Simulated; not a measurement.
MnSi$_{31}$ (cell charge −1, with a compensating background) (cell with a defect)

```
Mn Si
1.0
    -5.43383    5.43383    5.43383
     5.43383   -5.43383    5.43383
     5.43383    5.43383   -5.43383
Mn Si
1 31
Direct
  0.25000 0.50000 0.00000
  0.25000 0.75134 0.75105
  0.25000 0.00000 0.50000
  0.50134 0.25105 0.00000
  0.25000 0.25105 0.25134
  0.50134 0.50000 0.75105
  0.49895 0.74895 0.50028
  0.75000 0.00000 0.00000
  0.49895 0.00028 0.24895
  0.74972 0.24866 0.74866
  0.75000 0.50000 0.50000
  0.00105 0.75134 0.00000
  0.75028 0.74895 0.24895
  0.99866 0.99972 0.74866
  0.99866 0.24866 0.49972
  0.00105 0.50000 0.25134
  0.00006 0.25006 0.75006
  0.99976 0.50000 0.50088
  0.00111 0.75024 0.25024
  0.25000 0.00088 0.74976
  0.99976 0.00088 0.00000
  0.25000 0.24976 0.50088
  0.25000 0.50000 0.24994
  0.50024 0.75024 0.75111
  0.25000 0.74994 0.00000
  0.49889 0.99912 0.49912
  0.50024 0.25111 0.25024
  0.75088 0.50000 0.74976
  0.49994 0.50000 0.00000
  0.74912 0.74889 0.49912
  0.74912 0.99912 0.24889
  0.75088 0.24976 0.00000
```

Spin-polarised.

Level of theory: DFT PBEsol, scalar-relativistic, plane waves, PAW.

**Predict the valence pseudo-density, electron localisation function and spin density between the atoms.**

Si–Si (2.35 Å): ρ at the midpoint is about 0.56 e/Å³; the ELF peaks at about 0.95 between the atoms.
Mn–Si (2.35 Å): the density is about 0.54 e/Å³ at the midpoint; the ELF peaks at about 0.90 in the valence shell of Si, 0.9 Å from its nucleus, and is about 0.70 at the midpoint.
The largest spin moments sit on Mn: +3.0 μB in one cell of 32 atoms: a single local moment. The cell of the calculation (32 atoms) carries 3.9 μB of net spin moment.

**Does the calculation make it a metal, or give it a gap?**

It is metallic or semimetallic at this level of theory: no gap opens.

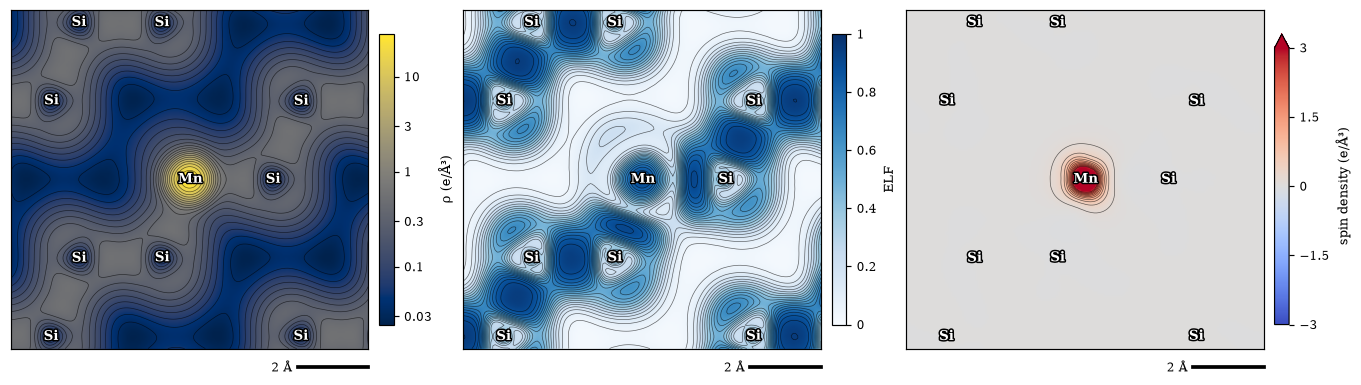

Computed valence pseudo-density, electron localisation function and spin density on the (101̄) plane of the calculation cell, in this order. 

In a PAW calculation such maps are meaningful between the atoms, not at the nuclei.

Cost: a run of the PBEsol relaxation behind this (32 atoms in its input) took 77 s on 4 threads of Arm Neoverse V2, with a peak memory of 1.8 GiB. Launch command: `dft run input.yaml --threads 4 --pin off --max-ram 6144MiB --backend cpu --events-out ev --progress --plain --runs-dir out`. The host was shared with other jobs. The program was a development build.
